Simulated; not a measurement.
**Run report: B, geometry relaxation**

B (8 atoms in the cell), computed with DFT PBEsol, scalar-relativistic, plane waves, PAW, no spin polarisation.

The structure derives from a Materials Project entry. It belongs to a series of runs on one base structure; here: 8 of 8 Ga sites taken by B, cell and atoms relaxed. Figures and captions count atoms from 1; the log counts them from 0 in places.

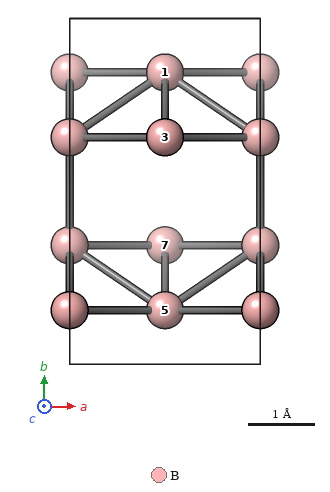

*The structure as given in the input (ball-and-stick view of the cell of the calculation, set on other vectors, along the c axis; atoms are numbered from 1 in the order of the input).*

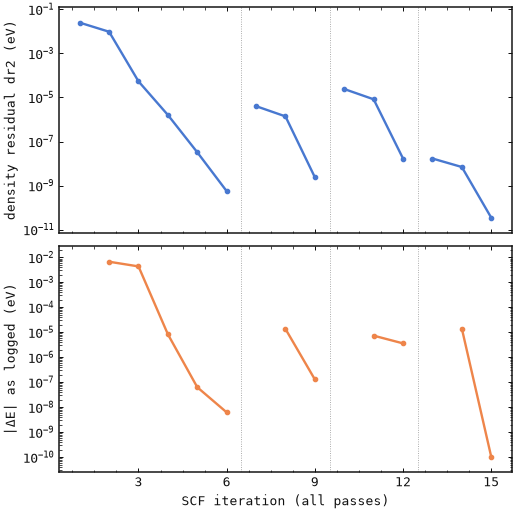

*Convergence of the self-consistent field: density residual dr2 and size of the energy change against the SCF iteration. The dotted lines part the SCF passes of the relaxation: geometry steps, rejected trials and re-solves on a re-selected basis.*

The passes take 6, 3, 3 and 3 iterations.

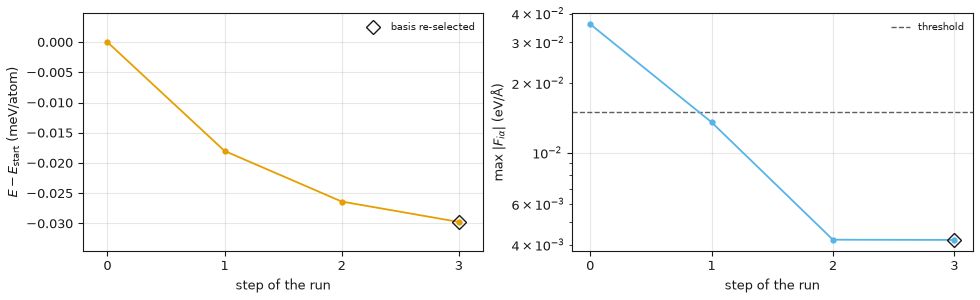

*Progress of the relaxation, step by step (the first geometry is step 0 here and step 1 in the log).*

After 2 geometry steps the energy has fallen by next to nothing (0.0 meV per atom). The largest force component goes from 0.036 to 0.0042 eV/Å. The pressure goes from 0.05 to −0.07 GPa. No atom moves by more than 0.005 Å relative to the cell. The space group stays Cmce (No. 64). A last SCF at the same geometry on a re-selected plane-wave basis shifts the energy by next to nothing (0.0 meV per atom).

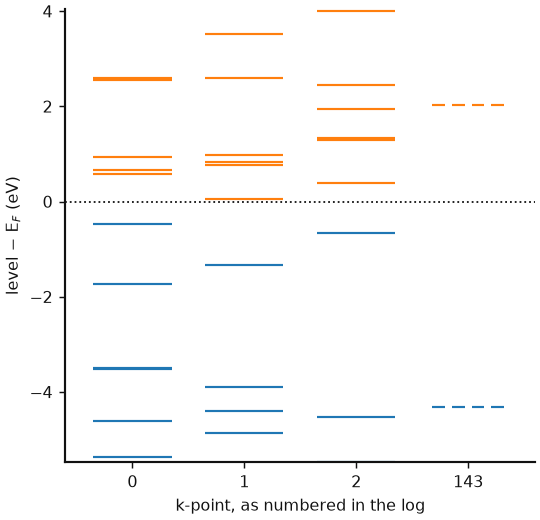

*Kohn–Sham levels near the Fermi level (dotted) at the few k-points that the log prints; levels within 0.02 eV of each other stand side by side.*

The system is metallic on the full mesh.

The input and output of the run follow.

**The input**
```yaml
crystal:
  lattice:
    - [2.926977447, 0.0, 0.0]
    - [0.0, 0.0, 3.2474711074]
    - [0.0, -5.3056682007, 0.0]
  atoms:
    - { symbol: B, position: [0.5, 0.4101259783, 0.1561335578] }
    - { symbol: B, position: [0.0, 0.4101259783, 0.6561335578] }
    - { symbol: B, position: [0.5, 0.9101259783, 0.3438664422] }
    - { symbol: B, position: [0.0, 0.9101259783, 0.8438664422] }
    - { symbol: B, position: [0.5, 0.5898740217, 0.8438664422] }
    - { symbol: B, position: [0.0, 0.5898740217, 0.3438664422] }
    - { symbol: B, position: [0.5, 0.0898740217, 0.6561335578] }
    - { symbol: B, position: [0.0, 0.0898740217, 0.1561335578] }
basis:
  ecutwfc: 420
kpoints:
  mp_grid: { grid: [10, 10, 6] }
hamiltonian:
  xc: pbesol
scf:
  occupations: { method: gaussian, width: 0.1 }
output:
  forces: true
  stress: true
  eigenvalues: true
relax:
  adjacent_minimum: "off"
  f_tol: 0.015
  max_steps: 60
  cell: { stress_tol: 0.15 }
```

Launched with:
```bash
dft run input.yaml --threads 1 --pin off --max-ram 2560MiB --backend cpu --events-out ev --progress --plain --runs-dir out
```

**What the program printed**
```
Engine: dft, x86_64-unknown-linux-gnu
Pseudopotentials: kind: paw
Pseudopotential: B, paw, valence charge 3, recommended cutoff 420 eV (normal), B.paw
Functional definition: PBEsol
  exchange = pbesol_x
  correlation = pbesol_c
Crystal: 8 atoms, lattice volume = 50.432 Å³
Basis set: ecut = 420 eV, 983 PW (Γ), exchange–correlation on 40×48×72 points (8 copies of the dense FFT grid, shifted against one another)
Bands: 20, of which v1, the nominal top of the filled ones, is band 12 counted from 1 (11 counted from 0)
Symmetry: 16 space group operations
Space group: Cmce (ITA 64), of the structure as read, at distance tolerance 3.7e-5 Å
k-points: 144 of 600
Non-local potential: B, projectors of the file, l = 0: 2, l = 1: 2, l = 2: 1
PAW form: soft (Blöchl's): semilocal exchange-correlation on the pseudo side does not see the compensation charge
PAW frozen core: B, regenerated for the run's functional, and the local potential with it (the file was generated under x = pbe(κ = 0.804, μ = 0.2195149727645171), c = pbe(β = 0.06672455060314922))
PAW one-centre angular grid: B, 110 points (default); XC on 64 Gauss nodes
Initial density: superposition of atomic densities (neutral atoms: chi_scale 0, normalization atom), corrected by the library's trained network
Initial wavefunctions: pseudopotential atomic-orbital guess
Functional: x = pbesol(κ = 0.804, μ = 0.12345679012345678), c = pbesol(β = 0.046)
SCF iter   1: F=—  HF=-1219.402295 eV  |F-HF|=—  |Δ(HF+E_count)|=         —  Δρ=6.18e-3  dr2=2.49e-2  ethr=1.77e-3  ⟨swp⟩=5.6  Hψ=14775  notcnv=0  defer=1
preconditioner: auto → Kerker (q_TF=auto, 2.411 Å⁻¹)  [metal: Δε(μ)=0.013 eV  Ē_g=12.510 eV  σ=0.100 eV  W_gap=0.07  n_scr=12 (ndim 8)  ℏωp=25.6 eV  f_vac=0.000  D(μ)=0.40/eV (n_scr^D=2)]
SCF iter   2: F=—  HF=-1219.395599 eV  |F-HF|=—  |Δ(HF+E_count)|=   6.70e-3  Δρ=3.76e-3  dr2=9.61e-3  ethr=1.04e-4  ⟨swp⟩=1.0  Hψ=4032  notcnv=0  defer=5
SCF iter   3: F=—  HF=-1219.391246 eV  |F-HF|=—  |Δ(HF+E_count)|=   4.35e-3  Δρ=3.72e-4  dr2=5.37e-5  ethr=4.00e-5  ⟨swp⟩=2.5  Hψ=4191  notcnv=0  defer=5
SCF iter   4: F=—  HF=-1219.391255 eV  |F-HF|=—  |Δ(HF+E_count)|=   8.31e-6  Δρ=6.79e-5  dr2=1.60e-6  ethr=2.24e-7  ⟨swp⟩=2.4  Hψ=4186  notcnv=0  defer=5
iter 5 did not close the SCF: its close was put off for the readings that it lacked (scf_convergence_deferred on its scf_iter line)
SCF iter   5: F=-1219.391254 eV  HF=-1219.391254 eV  |F-HF|=3.54e-9  |Δ(HF+E_count)|=   6.28e-8  Δρ=9.84e-6  dr2=3.24e-8  ethr=6.66e-9  ⟨swp⟩=2.4  Hψ=4093  notcnv=0  defer=5
SCF iter   6: F=-1219.391254 eV  HF=-1219.391254 eV  |F-HF|=1.51e-10  |Δ(HF+E_count)|=   6.19e-9  Δρ=1.46e-6  dr2=5.57e-10  ethr=1.35e-10  ⟨swp⟩=5.5  Hψ=11612  notcnv=0
SCF 1 converged in 6 iterations: F = -1219.391254 eV  dr2 = 5.57e-10
  greatest PAW one-centre occupation: 0.521 electrons in one spin orbital (limit 2), on the B atom at site 7 (counted from 0), in its partial waves of l = 0
relax step   1: F+E_penalty+E_count = -1219.39125445 eV  Δ(F+E_penalty+E_count) = +0.000e0 eV  max|allowed force component| = 3.600e-2 eV/Å  Δτ_max = 0.0000 Å  P = +0.050 GPa  Ω = 50.432 Å³  (6 SCF iters, dr2 threshold 1.00e-7 eV, accepted)
Crystal: 8 atoms, lattice volume = 50.446 Å³
Basis set: ecut = 420 eV, 979 PW (Γ), exchange–correlation on 40×48×72 points (8 copies of the dense FFT grid, shifted against one another)
Initial density: handed on by an earlier stage of this run
Initial wavefunctions: those handed on with the density
iter 1 solved again at ethr=1.73e-8 eV; its pass at ethr=3.10e-3 eV (dr2=4.15e-6 eV) is discarded
SCF iter   1: F=—  HF=-1219.391385 eV  |F-HF|=—  |Δ(HF+E_count)|=         —  Δρ=1.41e-4  dr2=4.02e-6  ethr=1.73e-8  ⟨swp⟩=2.3  Hψ=15881  notcnv=0
preconditioner: auto → Kerker (q_TF=auto, 2.411 Å⁻¹)  [metal: Δε(μ)=0.065 eV  Ē_g=12.502 eV  σ=0.100 eV  W_gap=0.35  n_scr=12 (ndim 8)  ℏωp=25.6 eV  f_vac=0.000  D(μ)=0.33/eV (n_scr^D=0)]
SCF iter   2: F=—  HF=-1219.391398 eV  |F-HF|=—  |Δ(HF+E_count)|=   1.36e-5  Δρ=8.08e-5  dr2=1.38e-6  ethr=1.68e-8  ⟨swp⟩=1.0  Hψ=2880  notcnv=0
SCF iter   3: F=-1219.391398 eV  HF=-1219.391398 eV  |F-HF|=1.15e-9  |Δ(HF+E_count)|=   1.29e-7  Δρ=3.66e-6  dr2=2.38e-9  ethr=1.33e-9  ⟨swp⟩=3.6  Hψ=12168  notcnv=0
SCF 2 converged in 3 iterations: F = -1219.391398 eV  dr2 = 2.38e-9
relax step   2: F+E_penalty+E_count = -1219.39139827 eV  Δ(F+E_penalty+E_count) = -1.438e-4 eV  max|allowed force component| = 1.356e-2 eV/Å  Δτ_max = 0.0010 Å  P = -0.027 GPa  Ω = 50.446 Å³  energy of the carried Pulay correction = -3.158e-5 eV  (3 SCF iters, dr2 threshold 3.19e-7 eV, accepted)
Crystal: 8 atoms, lattice volume = 50.451 Å³
iter 1 solved again at ethr=1.04e-7 eV; its pass at ethr=3.10e-3 eV (dr2=2.49e-5 eV) is discarded
SCF iter   1: F=—  HF=-1219.391462 eV  |F-HF|=—  |Δ(HF+E_count)|=         —  Δρ=2.40e-4  dr2=2.41e-5  ethr=1.04e-7  ⟨swp⟩=2.2  Hψ=14593  notcnv=0
preconditioner: auto → Kerker (q_TF=auto, 2.411 Å⁻¹)  [metal: Δε(μ)=0.068 eV  Ē_g=12.503 eV  σ=0.100 eV  W_gap=0.37  n_scr=12 (ndim 8)  ℏωp=25.6 eV  f_vac=0.000  D(μ)=0.32/eV (n_scr^D=0)]
SCF iter   2: F=—  HF=-1219.391469 eV  |F-HF|=—  |Δ(HF+E_count)|=   7.32e-6  Δρ=1.37e-4  dr2=8.24e-6  ethr=1.00e-7  ⟨swp⟩=1.0  Hψ=2880  notcnv=0
SCF iter   3: F=-1219.391465 eV  HF=-1219.391465 eV  |F-HF|=5.47e-10  |Δ(HF+E_count)|=   3.59e-6  Δρ=7.29e-6  dr2=1.68e-8  ethr=1.90e-9  ⟨swp⟩=3.5  Hψ=12651  notcnv=0
SCF 3 converged in 3 iterations: F = -1219.391465 eV  dr2 = 1.68e-8
relax step   3: F+E_penalty+E_count = -1219.39146524 eV  Δ(F+E_penalty+E_count) = -6.697e-5 eV  max|allowed force component| = 4.209e-3 eV/Å  Δτ_max = 0.0003 Å  P = -0.073 GPa  Ω = 50.451 Å³  energy of the carried Pulay correction = -4.332e-5 eV  (3 SCF iters, dr2 threshold 4.55e-7 eV, accepted)
Initial wavefunctions: pseudopotential atomic-orbital guess (no wavefunctions were taken with the density)
iter 1 solved again at ethr=1.28e-8 eV; its pass at ethr=3.10e-3 eV (dr2=3.06e-6 eV) is discarded
SCF iter   1: F=—  HF=-1219.391478 eV  |F-HF|=—  |Δ(HF+E_count)|=         —  Δρ=7.83e-6  dr2=1.69e-8  ethr=1.28e-8  ⟨swp⟩=3.4  Hψ=22885  notcnv=0
preconditioner: auto → Kerker (q_TF=auto, 2.411 Å⁻¹)  [metal: Δε(μ)=0.067 eV  Ē_g=12.503 eV  σ=0.100 eV  W_gap=0.37  n_scr=12 (ndim 8)  ℏωp=25.6 eV  f_vac=0.000  D(μ)=0.32/eV (n_scr^D=0)]
SCF iter   2: F=—  HF=-1219.391492 eV  |F-HF|=—  |Δ(HF+E_count)|=   1.41e-5  Δρ=4.78e-6  dr2=6.95e-9  ethr=7.02e-11  ⟨swp⟩=2.2  Hψ=3941  notcnv=0
SCF iter   3: F=-1219.391492 eV  HF=-1219.391492 eV  |F-HF|=2.71e-11  |Δ(HF+E_count)|=  1.03e-10  Δρ=4.20e-7  dr2=3.48e-11  ethr=3.00e-12  ⟨swp⟩=3.4  Hψ=12378  notcnv=0
SCF 4 converged in 3 iterations: F = -1219.391492 eV  dr2 = 3.48e-11
relax step   4: F+E_penalty+E_count = -1219.39149232 eV  Δ(F+E_penalty+E_count) = -2.708e-5 eV  max|allowed force component| = 4.200e-3 eV/Å  Δτ_max = 0.0000 Å  P = -0.072 GPa  Ω = 50.451 Å³  stress off target by 1.21e-1 GPa  SCF on the basis re-selected at this cell (its energy is not comparable with the rows above)  (3 SCF iters)
basis re-selected at this cell: Δ(F+E_penalty+E_count) = -2.708e-5 eV, ΔP = +0.002 GPa vs the last step (what re-selecting the basis moved, of the pressure what is left beyond the Pulay correction that the steps carried, after the strain that the cell walked since its last selection, with what the two solves' SCF thresholds leave and, on support functions, any second-order correction that the steps lacked; it is no measure of the basis error at this ecutwfc). This SCF's stress stands 1.21e-1 GPa from its target on what of the cell is left free (relax.cell.stress_tol is 1.50e-1 GPa) and its largest allowed force component is 4.20e-3 eV/Å (relax.f_tol is 1.50e-2 eV/Å): within both
SCF converged after 3 iterations
Free energy (F): -1219.391492 eV
Harris-Foulkes:  -1219.391492 eV  (|F-HF|=2.71e-11)
Internal energy: -1219.389872 eV  (E = F + TS)
E sigma→0 (E₀):  -1219.390682 eV
Entropy (-TS):   -0.001620 eV (-0.203 meV/atom)
Fermi energy:    12.521620 eV
--- Per-component energies (eV) ---
  E_band       = 110.405493
  E_kinetic    = 399.948797
  E_local      = -85.255827  (includes V_loc(G=0)·N_el)
  E_nonlocal   = 90.145185
  E_hartree    = 18.393041
  E_xc         = -259.724641
  E_vxc        = -309.854894  (∫ρ·V_xc dr)
  E_paw        = -603.538217  (= ΣΔE_a)
  E_vpaw       = -21.363800  (= ΣTr[D̂ρ^β])
  E_aug_tail   = -0.000027  (compensation charges beyond the density's cutoff)
  E_ewald      = -779.475870
  E_core_change = 0.117687  (= ΣΔE_core)
  E_smearing   = -0.001620  (= −TS)
  E_closure    = -0.000000  (closes the sum)
  Σ components = -1219.391492   (vs F -1219.391492, Δ=0.00e0)
--- Forces (eV/Å), atoms counted from 1 ---
  atom   1  B      0.00000000     0.00010542    -0.00419982
  atom   2  B      0.00000000     0.00010542    -0.00419982
  atom   3  B      0.00000000    -0.00010542    -0.00419982
  atom   4  B      0.00000000    -0.00010542    -0.00419982
  atom   5  B     -0.00000000    -0.00010542     0.00419982
  atom   6  B     -0.00000000    -0.00010542     0.00419982
  atom   7  B     -0.00000000     0.00010542     0.00419982
  atom   8  B     -0.00000000     0.00010542     0.00419982
  max |Σ_I F_I| component: 8.33e-17 eV/Å
--- Stress (GPa, compression-positive) ---
       -0.091272      -0.000000      -0.000000
       -0.000000      -0.002449      -0.000000
       -0.000000      -0.000000      -0.121390
  P = ⅓ Tr σ = -0.0717 GPa (-0.717 kbar)
--- Band table (eV; the first three rows and the last of 144) ---
  k-point 0: bands = ["-5.3662", "-2.2592", "0.2663", "4.5664", "5.4708", "6.6224", "7.1457", "7.9199", "8.9929", "9.0210", "10.7941", "12.0436", "13.0939", "13.1865", "13.4624", "15.0817", "15.1155", "17.1824", "17.3235", "19.5397"]
  k-point 1: bands = ["-5.2532", "-2.7700", "0.9949", "4.6701", "5.5813", "6.7115", "6.8445", "7.6482", "8.1121", "8.6239", "11.1883", "12.5690", "13.2914", "13.3447", "13.5012", "15.1068", "16.0417", "17.1285", "17.2902", "19.2844"]
  k-point 2: bands = ["-4.9161", "-3.6179", "2.4860", "4.9491", "5.9055", "6.2111", "6.3280", "6.9768", "7.0480", "7.9854", "11.8498", "12.9006", "13.8226", "13.8612", "14.4691", "14.9764", "16.5343", "16.8999", "17.6059", "18.7121"]
  k-point 143: bands = ["1.3561", "1.3561", "1.3561", "1.3561", "2.0357", "2.0357", "2.0357", "2.0357", "8.2130", "8.2130", "8.2130", "8.2130", "14.5551", "14.5551", "14.5551", "14.5551", "22.9229", "22.9229", "22.9229", "22.9229"]
--- Relaxed structure (3 steps of the walk, 3 accepted, 1 SCFs on fresh bases) ---
  F+E_penalty+E_count = -1219.39149232 eV   max|allowed force component| = 4.200e-3 eV/Å   (the final SCF, on the basis selected at the relaxed cell)
  cell:  # Å, volume = 50.4514 Å³
    - [2.926334016640159, -4.119603067670275e-33, -8.256301028334596e-20]
    - [-9.160336739524425e-20, 2.7085540789076643e-33, 3.24983517066969]
    - [7.398371005971749e-33, -5.305027973050786, -4.425193872730765e-33]
  atoms:
    - { symbol: B, position: [0.5, 0.40989432139906895, 0.1563169383219637] }
    - { symbol: B, position: [1.4267615469144065e-20, 0.40989432139906895, 0.6563169383219637] }
    - { symbol: B, position: [0.5, 0.9098943213990689, 0.34368306167803636] }
    - { symbol: B, position: [1.4267615469143593e-20, 0.9098943213990689, 0.8436830616780362] }
    - { symbol: B, position: [0.5, 0.5901056786009311, 0.8436830616780362] }
    - { symbol: B, position: [-1.4267615469144062e-20, 0.5901056786009311, 0.34368306167803636] }
    - { symbol: B, position: [0.5, 0.09010567860093109, 0.6563169383219637] }
    - { symbol: B, position: [-1.426761546914361e-20, 0.09010567860093109, 0.1563169383219637] }
```

**Trajectory as extended XYZ (Å, eV, eV/Å), 4 frames, from step=1 to step=4**
```
8
Lattice="2.9270 0.0000 0.0000 0.0000 0.0000 3.2475 0.0000 -5.3057 0.0000" Properties=species:S:1:pos:R:3:forces:R:3 step=1 energy=-1219.39125 pressure_GPa=0.05
B     1.4635   -0.8284    1.3319    0.0000  -0.0360  -0.0202
B     0.0000   -3.4812    1.3319    0.0000  -0.0360  -0.0202
B     1.4635   -1.8244    2.9556    0.0000   0.0360  -0.0202
B     0.0000   -4.4773    2.9556    0.0000   0.0360  -0.0202
B     1.4635   -4.4773    1.9156    0.0000   0.0360   0.0202
B     0.0000   -1.8244    1.9156    0.0000   0.0360   0.0202
B     1.4635   -3.4812    0.2919    0.0000  -0.0360   0.0202
B     0.0000   -0.8284    0.2919    0.0000  -0.0360   0.0202
8
Lattice="2.9270 0.0000 0.0000 0.0000 0.0000 3.2506 0.0000 -5.3020 0.0000" Properties=species:S:1:pos:R:3:forces:R:3 step=2 energy=-1219.39140 pressure_GPa=-0.03
B     1.4635   -0.8285    1.3325    0.0000  -0.0136  -0.0077
B     0.0000   -3.4796    1.3325    0.0000  -0.0136  -0.0077
B     1.4635   -1.8225    2.9578    0.0000   0.0136  -0.0077
B     0.0000   -4.4735    2.9578    0.0000   0.0136  -0.0077
B     1.4635   -4.4735    1.9181    0.0000   0.0136   0.0077
B     0.0000   -1.8225    1.9181    0.0000   0.0136   0.0077
B     1.4635   -3.4796    0.2928    0.0000  -0.0136   0.0077
B     0.0000   -0.8285    0.2928    0.0000  -0.0136   0.0077
8
Lattice="2.9263 0.0000 0.0000 0.0000 0.0000 3.2498 0.0000 -5.3050 0.0000" Properties=species:S:1:pos:R:3:forces:R:3 step=3 energy=-1219.39146 pressure_GPa=-0.07
B     1.4632   -0.8293    1.3321    0.0000   0.0000  -0.0042
B     0.0000   -3.4818    1.3321    0.0000   0.0000  -0.0042
B     1.4632   -1.8232    2.9570    0.0000   0.0000  -0.0042
B     0.0000   -4.4758    2.9570    0.0000   0.0000  -0.0042
B     1.4632   -4.4758    1.9177    0.0000   0.0000   0.0042
B     0.0000   -1.8232    1.9177    0.0000   0.0000   0.0042
B     1.4632   -3.4818    0.2928    0.0000   0.0000   0.0042
B     0.0000   -0.8293    0.2928    0.0000   0.0000   0.0042
8
Lattice="2.9263 0.0000 0.0000 0.0000 0.0000 3.2498 0.0000 -5.3050 0.0000" Properties=species:S:1:pos:R:3:forces:R:3 step=4 energy=-1219.39149 pressure_GPa=-0.07
B     1.4632   -0.8293    1.3321    0.0000   0.0001  -0.0042
B     0.0000   -3.4818    1.3321    0.0000   0.0001  -0.0042
B     1.4632   -1.8232    2.9570    0.0000  -0.0001  -0.0042
B     0.0000   -4.4758    2.9570    0.0000  -0.0001  -0.0042
B     1.4632   -4.4758    1.9177    0.0000  -0.0001   0.0042
B     0.0000   -1.8232    1.9177    0.0000  -0.0001   0.0042
B     1.4632   -3.4818    0.2928    0.0000   0.0001   0.0042
B     0.0000   -0.8293    0.2928    0.0000   0.0001   0.0042
```

**Key numbers**

```csv
quantity,value
outcome,converged
space group (tolerance 0.01 Å),Cmce (64)
electrons treated,24
free energy,−1219.3915 eV
Fermi energy,12.522 eV
gap on the k-point mesh,none (metallic)
pressure,−0.07 GPa
final volume,50.45 Å³
largest force (length of the vector) at the end,0.004 eV/Å
final cell,"a = 2.926 Å, b = 3.250 Å, c = 5.305 Å, α = 90.00°, β = 90.00°, γ = 90.00°"
hardware,"1 thread of AMD EPYC (Zen 3), 176 GiB of memory available, shared host"
wall time,47 s
peak memory,0.46 GiB
```
